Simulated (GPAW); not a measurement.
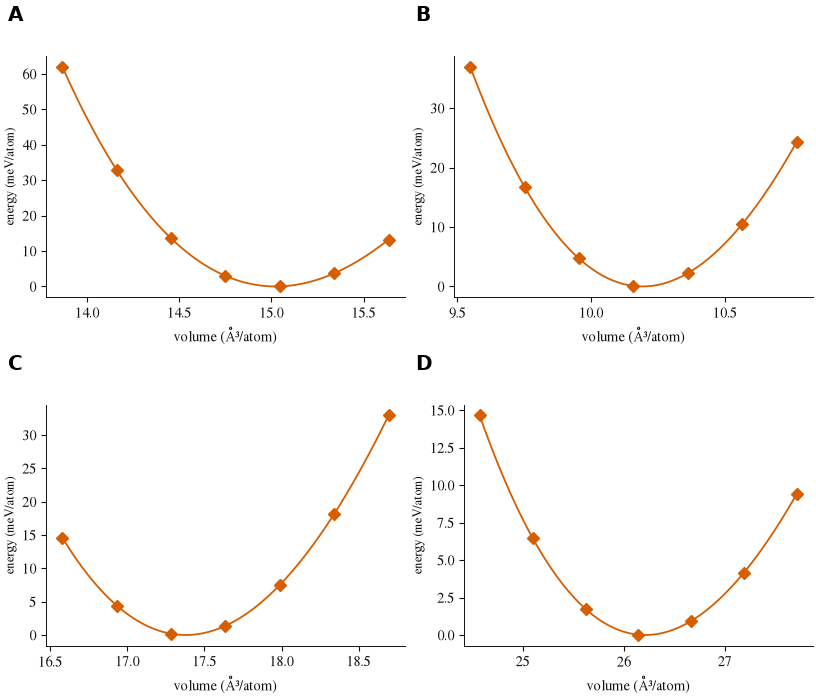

Each panel shows the energy against volume for one of these solids: In, I4/mmm (No. 139); Pd, Fm-3m (No. 225); Ti, P6_3/mmc (No. 194); TiC, Fm-3m (No. 225).

Computed with GPAW 26.7.0: PAW DFT in plane waves, on a grid or in atomic orbitals, no spin polarisation; energies at scaled volumes of the given cell, shape and fractions fixed, counted from the fit's minimum, third-order Birch-Murnaghan fit. Level: r2SCAN.

Question: Which panel belongs to which solid?

Answer: A is Pd (energy from 0.02 meV/atom to 62.05 meV/atom, V0 15.02 Å³/atom, B0 186 GPa); B is TiC (energy from 0.13 meV/atom to 37.00 meV/atom, V0 10.19 Å³/atom, B0 262 GPa); C is Ti (energy from 0.22 meV/atom to 32.93 meV/atom, V0 17.38 Å³/atom, B0 118 GPa); D is In (energy from 0.03 meV/atom to 14.65 meV/atom, V0 26.21 Å³/atom, B0 39.8 GPa).

For In, limits of the calculation: the fit and the printed pressures may not fully agree, or the minimum may lie near the end of the range; the atomic fractions, and in a volume scan the shape, are frozen while scaling, which makes layered, chain and framework solids too stiff.

For Pd, limits of the calculation: the fit and the printed pressures may not fully agree, or the minimum may lie near the end of the range.

For Ti, limits of the calculation: the fit and the printed pressures may not fully agree, or the minimum may lie near the end of the range; the atomic fractions, and in a volume scan the shape, are frozen while scaling, which makes layered, chain and framework solids too stiff.

For TiC, limits of the calculation: the fit and the printed pressures may not fully agree, or the minimum may lie near the end of the range.

Cost: 4 timed runs behind this (r2SCAN equation of state) took 2.1 to 6.5 min of wall time each, on one thread of AMD EPYC 7B13 (Zen 3) or Arm Neoverse V2. The hosts were shared, so the times are rough.
